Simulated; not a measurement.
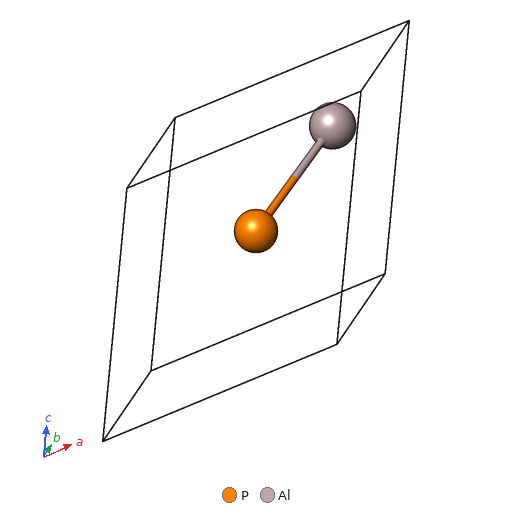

System: a slab cut from AlP (slab content Al₆P₆), space group F-43m (No. 216). The picture shows the bulk cell.

Structure:
```xyz
2
Lattice="0.0000 -2.7534 -2.7534 2.7534 0.0000 -2.7534 2.7534 -2.7534 0.0000" Properties=species:S:1:pos:R:3 pbc="T T T"
P     2.7534   -2.7534   -2.7534
Al    4.1301   -4.1301   -4.1301
```

Computed with an electronic-structure code: spacing and rumpling of the atomic planes of a slab cut from the relaxed bulk cell along the Miller plane (conventional indices), bottom to top, after all atoms relax, plane waves with PAW datasets, Γ-centred k mesh. Level: PBE, no spin polarisation.

space group in which the indices count 216; Miller index h 1; Miller index k 1; Miller index l 0; top plane AlP; bottom plane AlP; planes 6; surface cell (1, 1); slab thickness as cut 9.73 Å; vacuum 15 Å; surface area 21.44 Å²; surface a 3.894 Å; surface b 5.507 Å; surface angle 90 °; slab atoms 12; wave cutoff 420 eV; k mesh 7×5×1; occupations Gaussian; smearing width 0.05 eV; boundary dipole corrected.

What does the calculation give for the spacing change of each pair of planes? The cases: 1–2; 2–3; 3–4; 4–5; 5–6.

The least value, −0.174 Å, is that of 1–2 and 5–6, and the largest, 0.036 Å, that of 2–3 and 4–5. In rising order: 1–2 (−0.174), 5–6 (−0.174), 3–4 (0.002), 2–3 (0.036), 4–5 (0.036), in Å. The spacing to next, in Å, is 1.773 for 1–2, 1.983 for 2–3, 1.949 for 3–4, 1.983 for 4–5 and 1.773 for 5–6.

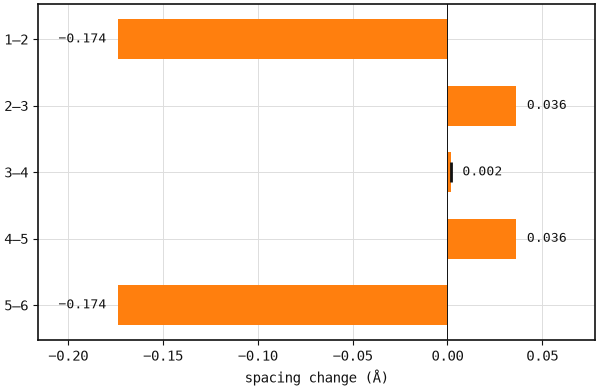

Note: odd k mesh can miss points on the zone edge; xc potential rough in thin density.

Wall times: PBE cell relaxation (2 atoms), 6.6 s; PBE single point (2 runs, 2 to 12 atoms), 13 to 15 s each; PBE relaxation (12 atoms), 85 s. They ran on one thread of various Arm Neoverse and Intel Xeon processors. Launch command: `dft run input.yaml --threads 1 --pin off --max-ram 2560MiB --backend cpu --events-out ev --progress --plain --runs-dir out`. Each time covers all that its run computed. The hosts were shared with other jobs. The program was a development build.
